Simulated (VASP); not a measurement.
AgI (space group F-43m, No. 216). Coordinates: an entry of the Crystallography Open Database, as set up for an electronic-structure calculation.

```
CELL_PARAMETERS angstrom
6.47300 0.00000 0.00000
0.00000 6.47300 0.00000
0.00000 0.00000 6.47300
ATOMIC_POSITIONS crystal
I 0.25000 0.25000 0.25000
Ag 0.00000 0.00000 0.00000
I 0.25000 0.75000 0.75000
Ag 0.00000 0.50000 0.50000
I 0.75000 0.25000 0.75000
Ag 0.50000 0.00000 0.50000
I 0.75000 0.75000 0.25000
Ag 0.50000 0.50000 0.00000
```

Describe how the polyhedra about Ag are linked (bonds: Ag–I below 3.2 Å).

Ag: AgI4 tetrahedron, sharing corners with twelve neighbours.

They form a three-dimensional framework of corner-sharing tetrahedra.

Centre to centre across a shared corner: 4.58 Å.

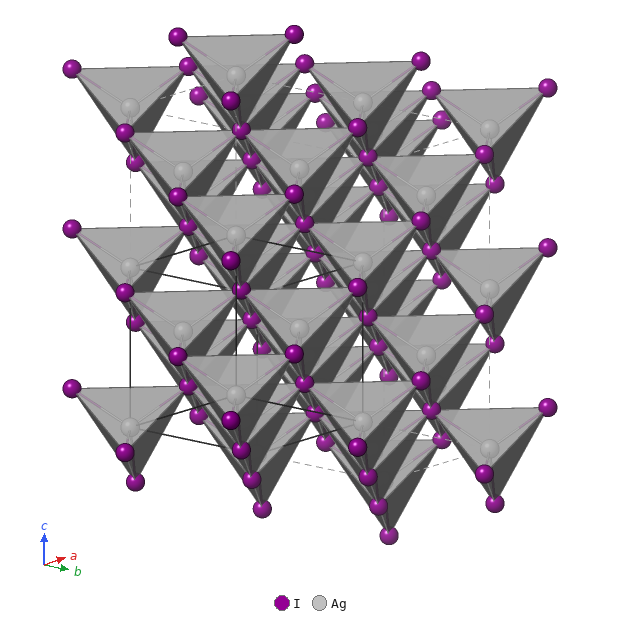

Polyhedra are drawn about Ag (bonds: Ag–I below 3.2 Å); other atoms are plain spheres.

Time and hardware: the PBEsol single point behind this (2 atoms in its input) needed 12 s of wall time on one MPI rank of Intel Xeon Platinum 8559C (Emerald Rapids). Command: `mpirun -np 1 vasp_std > vasp.out`. The host was shared with other jobs.
